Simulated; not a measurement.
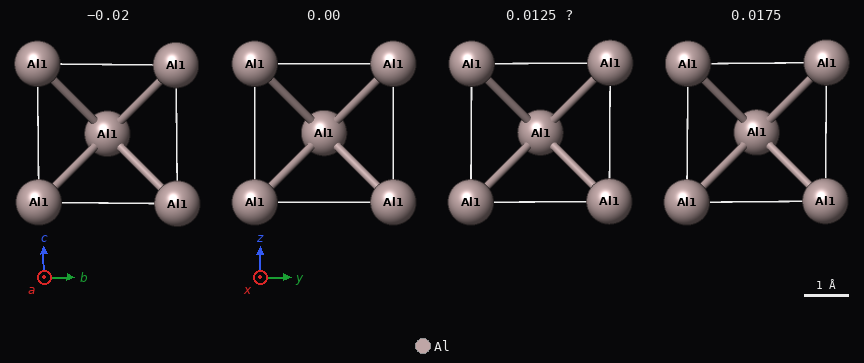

A scan of solid Al (Im-3m): the cell is strained in shear in the yz plane, with the atoms kept at their fractional coordinates. x, y and z are the Cartesian axes of the input. Style: ball-and-stick. Shown: the conventional cell (2 times the calculation's cell), along the a axis. Lengths and directions refer to the drawn axes.

Method: DFT PBE, scalar-relativistic, plane waves, PAW. Set-up: plane-wave cutoff 420 eV; k-point mesh 20 × 20 × 20; occupations gaussian; smearing width 0.15 eV; no spin polarisation. Energies (free energies at the smearing named) are counted from the cell as listed in its source, which wasn't relaxed.

```csv
engineering shear strain,energy change (meV/atom)
−0.0200,0.88
−0.0100,0.22
0.0000,0.00
0.0025,0.01
0.0050,0.05
0.0075,0.12
0.0125,?
0.0150,0.49
0.0175,0.67
```

Q: One row is withheld. What is its energy?

A: A straight line between the two neighbours gives 0.37 meV/atom. A cubic through the four nearest rows (0.0050, 0.0075, 0.0150, 0.0175) gives, with Lagrange weights, (−0.2000)(0.05) + (0.5000)(0.12) + (1.0000)(0.49) + (−0.3000)(0.67) = 0.34 meV/atom. The calculation gives 0.34 meV/atom, so the cubic is right to the digits shown and the straight line 0.03 meV/atom too high, as the curve bends upwards here.

The whole profile:

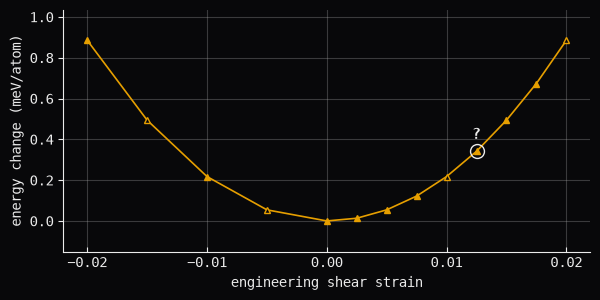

Cost: 9 of the runs behind this (PBE single point) needed 1 to 4.5 s of wall time each (median 4.2 s), on one thread (processor not recorded). The program was a development build.
